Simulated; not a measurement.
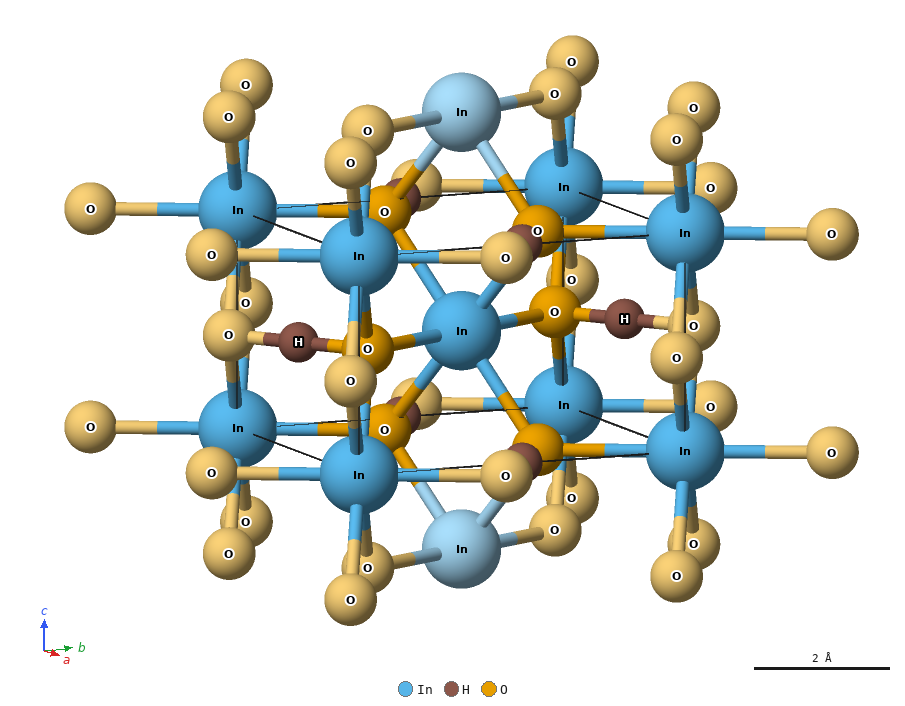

This ball-and-stick model is shown slightly off an axis. The frame is the conventional unit cell; atoms at its boundary are shown with their periodic copies. Every bond is drawn to its end, so some atoms lie outside the box, in fainter colours.

Bonds shown: H–O up to 1.27 Å, In–O up to 2.70 Å (cut-off distances).

**What ratio of elements does the structure have?**

InHO$_{2}$. The cell holds 2 In, 2 H, 4 O, counting shared atoms by their share.

**What are the crystal system and the lattice centring?**

Primitive orthorhombic.

**Space group?**

Pnnm (No. 58), with In on 2a, H on 2c and O on 4g.

**List the coordination numbers by element.**

Coordination numbers from the bonds drawn: In 6, H 2 and O 4.

The structure comes from a structure listed in the Materials Project. Earlier steps of the study may have refined or changed the cell and positions. An electronic-structure calculation with the program was run on it.

At this level of theory the cell isn't at rest (compressed, at 6 GPa), so its distances can differ from those at equilibrium, the more so the softer the solid.

Time and hardware: the PBE single point behind this (16 atoms in its input) took 1.5 s on 4 threads (processor not recorded). Command: `dft run input.yaml --threads 4 --pin off --max-ram 5120MiB --backend cpu --events-out ev --progress --plain --runs-dir out`. The program was a development build.
